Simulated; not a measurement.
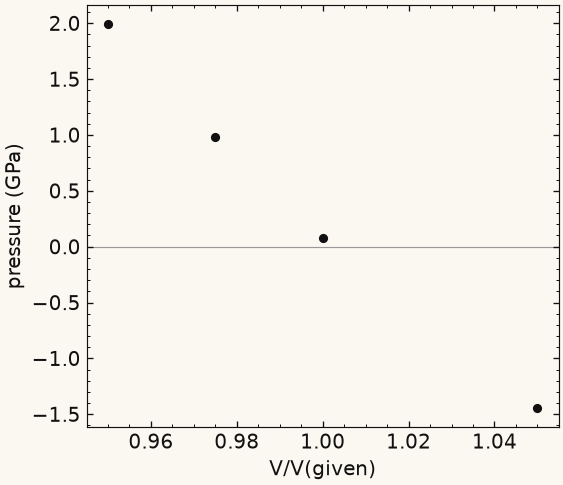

The picture above shows the pressure against V/V(given) for LaMg, space group Pm-3m (No. 221).

Starting cell:
```yaml
crystal:
  lattice:
    - [3.96500, 0.00000, 0.00000]
    - [0.00000, 3.96500, 0.00000]
    - [0.00000, 0.00000, 3.96500]
  atoms:
    - { symbol: La, position: [0.50000, 0.50000, 0.50000] }
    - { symbol: Mg, position: [0.00000, 0.00000, 0.00000] }
```

Computed with an electronic-structure code: periodic Kohn-Sham DFT of a crystal at fixed atoms, scaled to the stated factor times the given cell; pressure positive in compression. Level: PBE.

```tsv
setting	value
method	frozen-core PAW
relativity	scalar
k mesh	8×8×8
occupations	Fermi–Dirac
smearing width	0.03 eV
wave cutoff	420 eV
PAW set	soft_2
```

V(given) is 31.17 Å³/atom.

The point at V/V(given) 1.025 is left out of the plot. What does the calculation give there?

```json
{"V/V(given)": "1.025", "pressure (GPa)": "-0.726"}
```

Note: no spin-orbit coupling on heavy atoms.

Timing: 5 timed runs behind this (inputs of 2 atoms) took 3.2 to 10 s of wall time each (median 3.5 s), on one thread (processor not recorded). The program was a development build.
